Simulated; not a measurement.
## Run report: MnCuO$_{2}$, single-point calculation (part 3 of 3)

The same run, continued: MnCuO$_{2}$ (C2/m, 8 atoms in the cell); DFT PBEsol, scalar-relativistic, plane waves, PAW, spin-polarised; cutoff 420 eV, 7×7×4 k-mesh, Gaussian smearing of 0.05 eV, collinear spins. The structure derives from an entry of the Crystallography Open Database. It belongs to a series of runs on one base structure; here: random orbitals: harmonics, high filling.

Geometry of the input (Å; fractional positions):
```
5.5300  0.0000  0.0000
5.5300  2.8840  0.0000
-1.4867  0.0000  5.7076
Mn 0.0000  0.0000  0.0000
Cu 0.5000  0.0000  0.5000
O  0.4160  0.0000  0.1430
O  0.5840  0.0000  0.8570
Mn 0.0000  0.5000  0.0000
Cu 0.5000  0.5000  0.5000
O  0.4160  0.5000  0.1430
O  0.5840  0.5000  0.8570
```

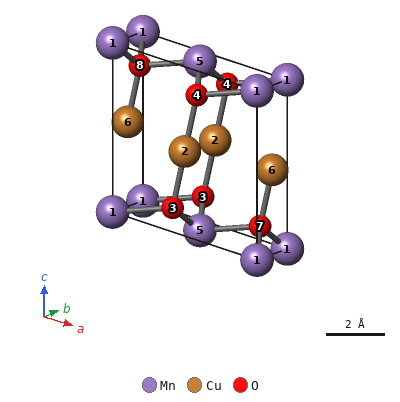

*The structure as given in the input (ball-and-stick view of the cell of the calculation, set on other vectors, seen slightly off an axis; atoms are numbered from 1 in the order of the input).*

## Output, continued
```
  k-point 59 ↓: bands = ["-100.7366", "-100.7198", "-70.0842", "-66.4173", "-58.3822", "-58.3568", "-58.2435", "-58.2431", "-58.2056", "-58.1856", "-39.0874", "-39.0682", "-38.7240", "-35.7113", "-35.6635", "-34.7566", "-9.4789", "-9.2244", "-7.3936", "-7.2753", "2.7958", "3.3549", "3.8312", "4.2013", "4.5774", "4.6569", "6.2137", "6.7082", "7.0722", "7.2894", "7.4659", "7.6580", "7.9278", "7.9531", "8.7179", "8.9041", "8.9661", "9.0027", "9.0981", "9.1225", "9.2001", "9.2138", "9.3139", "9.6077", "10.3214", "11.1116", "12.0991", "12.4624", "12.5068", "12.7754", "13.5129", "14.2249", "14.6917", "16.2909", "17.8453", "18.2354", "18.5256", "20.2459", "21.1516", "22.2850", "23.4790", "23.9591", "24.7487"]
Occupation matrices written to [file]
--- Löwdin populations: 8 sites ---
  site symbol       q [e]    m [muB]
     0     Mn     13.7926     3.3548
     1     Cu     18.5048    -0.0332
     2      O      6.7561    -0.0424
     3      O      6.7561    -0.0424
     4     Mn     13.7926    -3.3548
     5     Cu     18.5048     0.0332
     6      O      6.7561     0.0424
     7      O      6.7561     0.0424
  spilling = 0.004141 (of n_electrons = 92.000000)
--- Occupation matrices: 4 shells (run DFT+U table (all-electron-ortho-atomic); ε = 2.00e-2, provisional) ---
  Mn0 d_3D: site group C2h (2/m)
  Mn0 d_3D up     Tr n = 4.2797  λ = 0.434 0.908 0.975 0.975 0.988  [yz 0.62 Bg(1.00) | x2-y2 0.58 Ag(1.00) | 3× z2 0.32 Ag(0.67)]
  Mn0 d_3D dn     Tr n = 0.9408  λ = 0.114 0.139 0.153 0.207 0.328  [z2 0.84 Ag(1.00) | 2× xy 0.35 Ag(0.50) | x2-y2 0.69 Ag(1.00) | yz 0.69 Bg(1.00)]
  specified occupation → Mn0 d_3D up: matrix, ‖Δ‖_F = 0.5403, Tr Δ = +0.5703, displaced = 0.3131, d_λ = 0.5403; orbital distance = 0.0000
  specified occupation → Mn0 d_3D dn: matrix, ‖Δ‖_F = 0.4127, Tr Δ = -0.8408, displaced = 0.4204, d_λ = 0.4127; orbital distance = 0.0000
  Cu1 d_3D: site group C2h (2/m)
  Cu1 d_3D up     Tr n = 4.8600  λ = 0.885 0.992 0.992 0.995 0.995  [z2 0.99 Ag(1.00) | 4× yz 0.25 Ag(0.50)]
  Cu1 d_3D dn     Tr n = 4.8473  λ = 0.871 0.992 0.994 0.995 0.996  [z2 1.00 Ag(1.00) | 4× yz 0.25 Ag(0.50)]
  specified occupation → Cu1 d_3D up: matrix, ‖Δ‖_F = 0.0971, Tr Δ = -0.0100, displaced = 0.0897, d_λ = 0.0971; orbital distance = 0.0000
  specified occupation → Cu1 d_3D dn: matrix, ‖Δ‖_F = 0.8524, Tr Δ = -0.9473, displaced = 0.4736, d_λ = 0.8523; orbital distance = 0.0369
  Mn4 d_3D: site group C2h (2/m)
  Mn4 d_3D up     Tr n = 0.9408  λ = 0.114 0.139 0.153 0.207 0.328  [z2 0.84 Ag(1.00) | 2× xy 0.35 Ag(0.50) | x2-y2 0.69 Ag(1.00) | yz 0.69 Bg(1.00)]
  Mn4 d_3D dn     Tr n = 4.2797  λ = 0.434 0.908 0.975 0.975 0.988  [yz 0.62 Bg(1.00) | x2-y2 0.58 Ag(1.00) | 3× z2 0.32 Ag(0.67)]
  specified occupation → Mn4 d_3D up: matrix, ‖Δ‖_F = 0.4127, Tr Δ = -0.8408, displaced = 0.4204, d_λ = 0.4127; orbital distance = 0.0000
  specified occupation → Mn4 d_3D dn: matrix, ‖Δ‖_F = 0.5403, Tr Δ = +0.5703, displaced = 0.3131, d_λ = 0.5403; orbital distance = 0.0000
  Cu5 d_3D: site group C2h (2/m)
  Cu5 d_3D up     Tr n = 4.8472  λ = 0.871 0.992 0.994 0.995 0.996  [z2 1.00 Ag(1.00) | 4× yz 0.25 Ag(0.50)]
  Cu5 d_3D dn     Tr n = 4.8600  λ = 0.885 0.992 0.992 0.995 0.995  [z2 0.99 Ag(1.00) | 4× yz 0.25 Ag(0.50)]
  specified occupation → Cu5 d_3D up: matrix, ‖Δ‖_F = 0.9816, Tr Δ = -0.9472, displaced = 0.5726, d_λ = 0.8523; orbital distance = 1.4137
  specified occupation → Cu5 d_3D dn: matrix, ‖Δ‖_F = 0.0971, Tr Δ = -0.0100, displaced = 0.0897, d_λ = 0.0971; orbital distance = 0.0000
  Tr n, λ and their labels are of the run-group-symmetrised matrices; stabiliser: 8 of 16 elements of G0×{1,Θ} (closed), max defect 9.5e-6 at τ = 4.2e-3
```

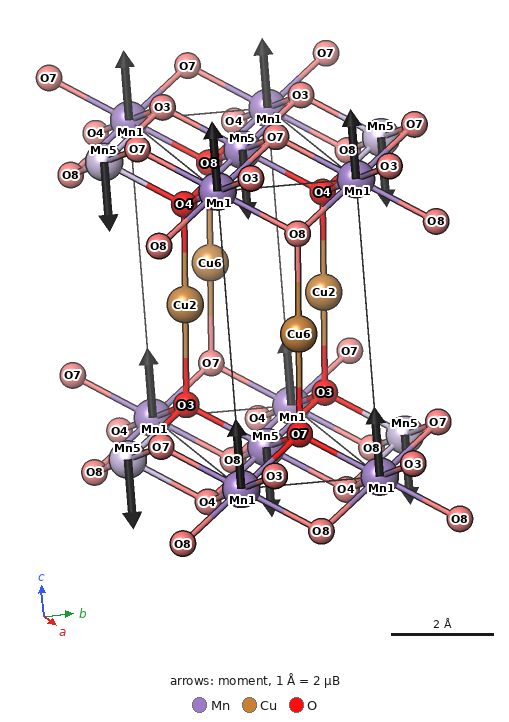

*Magnetic moments of the sites as black arrows (ball-and-stick view of the cell of the calculation, set on other vectors, seen slightly off an axis; neighbours outside the cell are drawn fainter; atoms are numbered from 1 in the order of the input); small moments hardly show. The run is collinear, so the axis drawn is arbitrary.*

Site moments: Mn1 (2.78 μB); Mn5 (−2.78 μB). They are counted near the atoms and needn't add up to the moment of the cell.

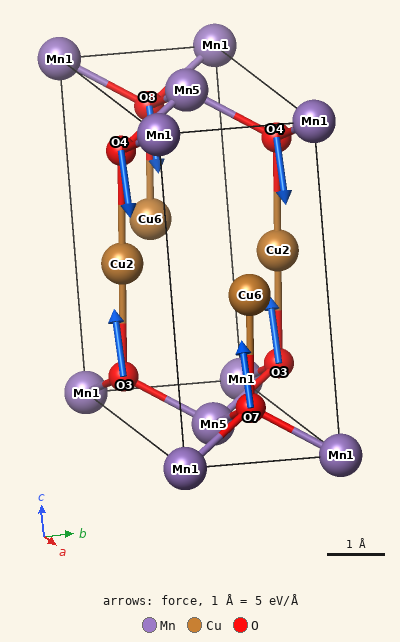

*Forces on the atoms as blue arrows (ball-and-stick view of the cell of the calculation, set on other vectors, seen slightly off an axis; atoms are numbered from 1 in the order of the input).*

The largest act on all 4 O atoms (6.09 eV/Å). The geometry is not a stationary point of this energy.

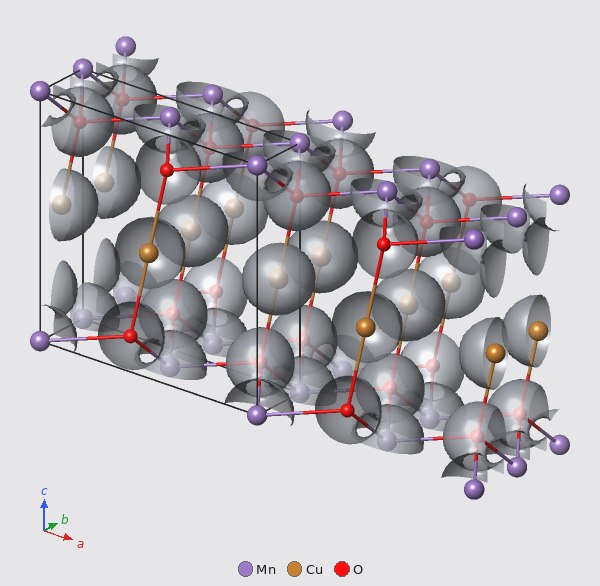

*Isosurface of the valence electron density at 0.8 e/Å³ (grey), seen slightly off an axis. Sticks mark near contacts. The outline is the cell set on symmetry axes of the magnetic structure.*

At this value the density is joined into chains; it holds about 85 % of the electrons treated as valence (semicore included). It is pinched off along the Cu–O (2.04 Å) contacts. On the grid the lowest density along these lines, outside the cores, is 1 e/Å³ (Mn–O, 1.79 Å) and 0.53 e/Å³ (Cu–O, 2.04 Å). The plotted fields are those of the smooth pseudo-waves, so they aren't physical inside the PAW spheres.

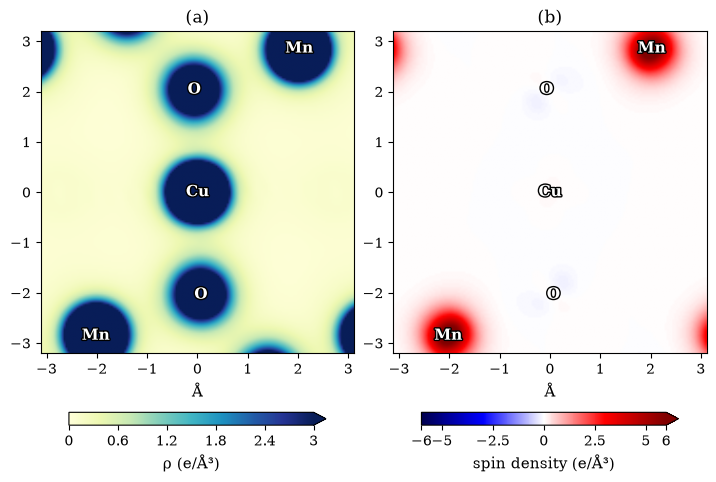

*(a) valence electron density; (b) spin density (up minus down) on the (010) plane of the conventional cell of the magnetic structure.*

The section cuts through Mn, Cu and O sites. Cu–O (2.04 Å): ρ is about 0.53 e/Å³ halfway. Away from the nuclei the density in this plane falls to 0.03 e/Å³ at its lowest. The cell of the calculation (8 atoms) carries 0.0 μB net.

The run behind this (8 atoms in its input) needed 44 s (wall time) on 4 threads of Intel Xeon Platinum 8488C (Sapphire Rapids), with a peak memory of 1 GiB. Launch command: `dft run input.yaml --threads 4 --pin off --max-ram 6144MiB --backend cpu --events-out ev --progress --plain --runs-dir out`. The host was shared, and the program was a development build.
